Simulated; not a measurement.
GePd

```yaml
crystal:
  lattice:
    - [-5.84995, 3.57061, 0.00000]
    - [5.84995, 3.57061, 0.00000]
    - [0.00000, -3.57061, -6.35340]
  atoms:
    - { symbol: Pd, position: [0.78157, 0.77790, 0.80947] }
    - { symbol: Pd, position: [0.28157, 0.27790, 0.80947] }
    - { symbol: Pd, position: [0.71843, 0.72210, 0.19053] }
    - { symbol: Pd, position: [0.21843, 0.22210, 0.19053] }
    - { symbol: Pd, position: [0.52790, 0.03157, 0.30947] }
    - { symbol: Pd, position: [0.02790, 0.53157, 0.30947] }
    - { symbol: Pd, position: [0.97210, 0.46843, 0.69053] }
    - { symbol: Pd, position: [0.47210, 0.96843, 0.69053] }
    - { symbol: Ge, position: [0.67913, 0.49349, 0.42262] }
    - { symbol: Ge, position: [0.17913, 0.99349, 0.42262] }
    - { symbol: Ge, position: [0.82087, 0.00651, 0.57738] }
    - { symbol: Ge, position: [0.32087, 0.50651, 0.57738] }
    - { symbol: Ge, position: [0.74349, 0.42913, 0.92262] }
    - { symbol: Ge, position: [0.24349, 0.92913, 0.92262] }
    - { symbol: Ge, position: [0.75651, 0.07087, 0.07738] }
    - { symbol: Ge, position: [0.25651, 0.57087, 0.07738] }
```

Space group Pnma.

All numbers below come from an electronic-structure code, DFT PBE, scalar-relativistic, plane waves, PAW.

> Predict the valence pseudo-density and electron localisation function between the atoms.

Ge–Pd (2.57 Å): ρ is about 0.4 e/Å³ halfway; the ELF is about 0.35 at the midpoint; no localised pair shows between them.

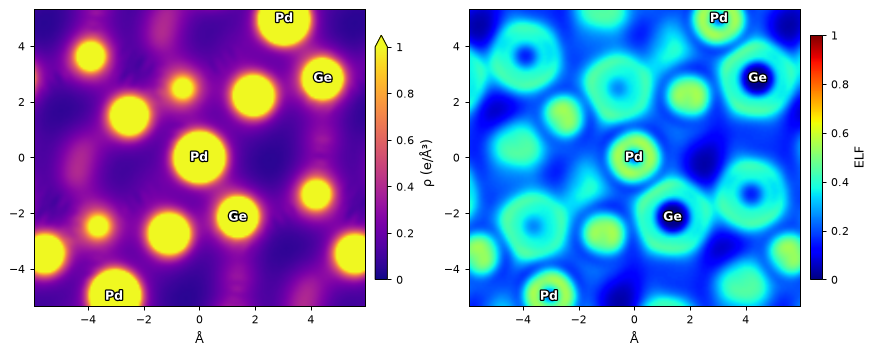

Computed valence pseudo-density and electron localisation function on the (111) plane of the calculation cell, in this order. Atoms just off the plane (Pd, 0.6 Å away and Ge, 0.5 Å away) can leave unmarked features too.

In a PAW calculation such maps are meaningful between the atoms, not at the nuclei.

The PBE cell relaxation behind this (16 atoms in its input) took 4.8 min (wall time) on 2 threads of Intel Xeon Platinum 8488C (Sapphire Rapids), with a peak memory of 2.7 GiB. Command: `dft run input.yaml --threads 2 --pin off --max-ram 5120MiB --backend cpu --events-out ev --progress --plain --runs-dir out`. The host was shared, and the program was a development build.
